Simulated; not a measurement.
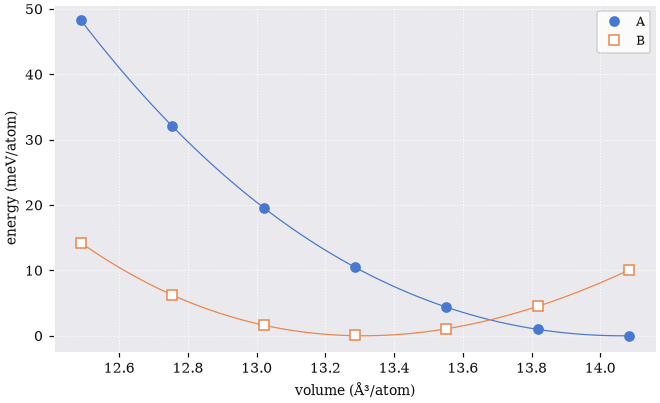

The figure compares two calculations of the energy against volume, each curve from its own zero. The first is for KZnF₃, space group Pm-3m (No. 221).

The cell holds 5 atoms.

How it was computed, with an electronic-structure code: plane-wave DFT, no spin polarisation; energies at scaled volumes of the given cell, shape and fractions fixed, counted from the fit's minimum, third-order Birch-Murnaghan fit. Level: PBE.

- k mesh: 7×7×7
- occupations: Fermi–Dirac
- smearing width: 0.05 eV
- potentials: built-in PAW
- wave cutoff: 420 eV
- density cutoff: 1680 eV

In the second, the level changes from PBE to PBEsol.

Which of A and B is the second calculation, and what did the change do?

Answer. B. The equilibrium volume falls from 14.07 to 13.31 Å³/atom (−5.4 %) and the bulk modulus rises from 69.8 to 79.7 GPa (+14 %).

For PBE, limits of the calculation: the fit and the printed pressures may not fully agree, or the minimum may lie near the end of the range.

V0 and the bulk modulus come from third-order Birch–Murnaghan fits.

Timing: 16 timed runs behind this (inputs of 5 atoms) took 1.5 to 14 s of wall time each (median 2 s), on one thread of Intel Xeon at 2.3 GHz. Among them: PBE single point (7 runs), 1.5 to 2.4 s each; PBEsol equation of state, 14 s. This isn't a like-for-like benchmark. The hosts were shared with other jobs. The program was a development build.
